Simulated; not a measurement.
**Ga$_{2}$Se$_{3}$: density, localisation and related maps**

Input file:

```
crystal:
  lattice:
    - [3.401850907, -5.9959926933, 0.0]
    - [3.401850907, 5.9959926933, 0.0]
    - [-2.1581374072, 0.0, 6.4103295762]
  atoms:
    - { symbol: Ga, position: [0.2172359783, 0.7196953328, 0.9951751832] }
    - { symbol: Ga, position: [0.7196953328, 0.2172359783, 0.4951751832] }
    - { symbol: Ga, position: [0.5854631455, 0.415916006, 0.9996131046] }
    - { symbol: Ga, position: [0.415916006, 0.5854631455, 0.4996131046] }
    - { symbol: Se, position: [0.6133337246, 0.0988696825, 0.1073981012] }
    - { symbol: Se, position: [0.0988696825, 0.6133337246, 0.6073981012] }
    - { symbol: Se, position: [0.2591259072, 0.4153641307, 0.1131807741] }
    - { symbol: Se, position: [0.4153641307, 0.2591259072, 0.6131807741] }
    - { symbol: Se, position: [0.9530553914, 0.781540701, 0.1370328369] }
    - { symbol: Se, position: [0.781540701, 0.9530553914, 0.6370328369] }
basis:
  ecutwfc: 420
kpoints:
  mp_grid: { grid: [6, 6, 4] }
hamiltonian:
  xc: pbe
scf:
  occupations: { method: gaussian, width: 0.02 }
output:
  forces: true
  stress: true
  eigenvalues: true
  write_density: true
  write_potential: true
  elf: true
  volumetric_format: npy
relax:
  adjacent_minimum: "off"
  f_tol: 0.01
  max_steps: 80
  cell: { stress_tol: 0.05 }
```

Launched as:

```sh
dft run input.yaml --threads 1 --pin off --max-ram 2560MiB --backend cpu --events-out ev --progress --plain --runs-dir out
```

Below, planes, directions and counts refer to the conventional cell (a = 6.80 Å, b = 11.98 Å, c = 6.77 Å, α = 90.00°, β = 108.59°, γ = 90.00°).

The fields are those of the relaxed geometry.

Space group Cc.

Theory: DFT PBE, scalar-relativistic, plane waves, PAW.

The density is the valence pseudo-density of a PAW calculation; it isn't the true density close to the nuclei.

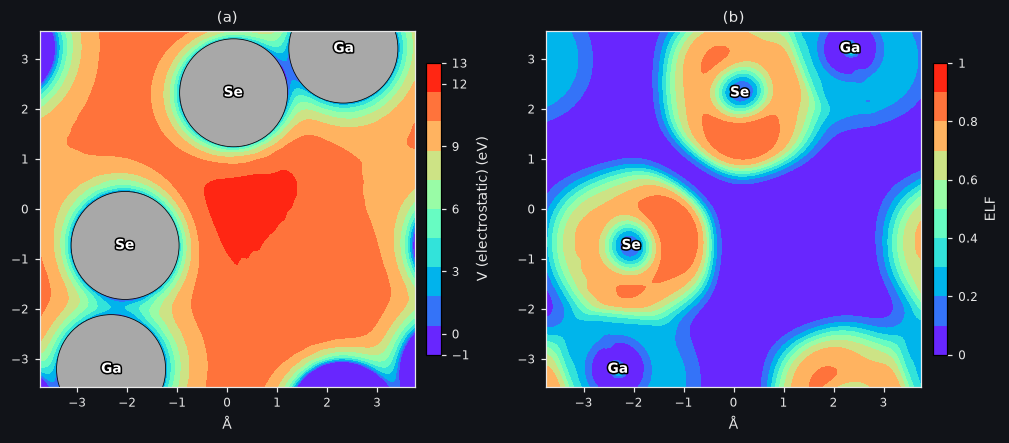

Figure 1. (a) electrostatic potential (local pseudopotential plus Hartree) felt by an electron; (b) electron localisation function on the (010) plane of the conventional cell. Grey discs cover the atomic cores in the potential map.

Question: What do the fields say about this system?

Answer: The section cuts through Ga and Se sites.
Ga–Se (2.37 Å): the ELF is about 0.70 at the midpoint.
Ga–Se (2.49 Å): the ELF is about 0.70 at the midpoint.
The ELF also peaks beside Se, away from the bonds: lone-pair regions.
Outside the cores the potential energy rises away from the atoms and is highest about 2.2 Å from the nearest atoms; its zero is arbitrary.

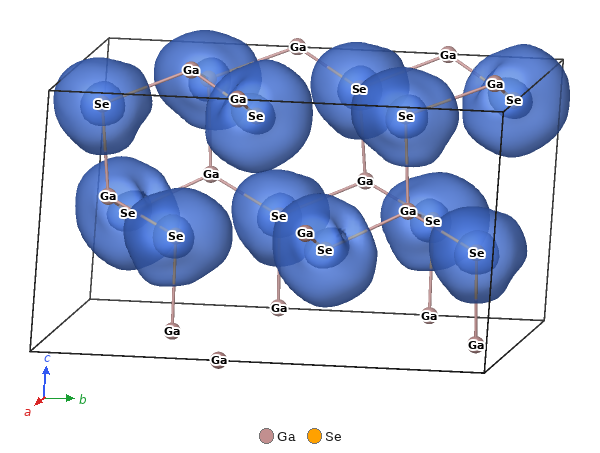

Figure 2. Isosurface of the electron localisation function at 0.65 (blue), seen slightly off an axis. Only the valence region is drawn (cores and ρ < 0.01 e/Å³ removed). Sticks mark near contacts.

Question: What do the ELF domains correspond to?

Answer: The ELF exceeds this value in twelve regions on Se in which the atom's valence shell and bonds are merged, counted in one cell of 20 atoms. Any copies at cell faces, edges or corners count once.

Question: Does the calculation make it a metal, or give it a gap?

Answer: It is gapped, with a Kohn–Sham gap of 1.0 eV on the k-point mesh, an upper bound to the gap of this method.

Time and hardware: the PBE cell relaxation behind this (10 atoms in its input) took 2.1 min on one thread of AMD EPYC 9R45 (Zen 5), with a peak memory of 1 GiB. The host was shared, and the program was a development build.
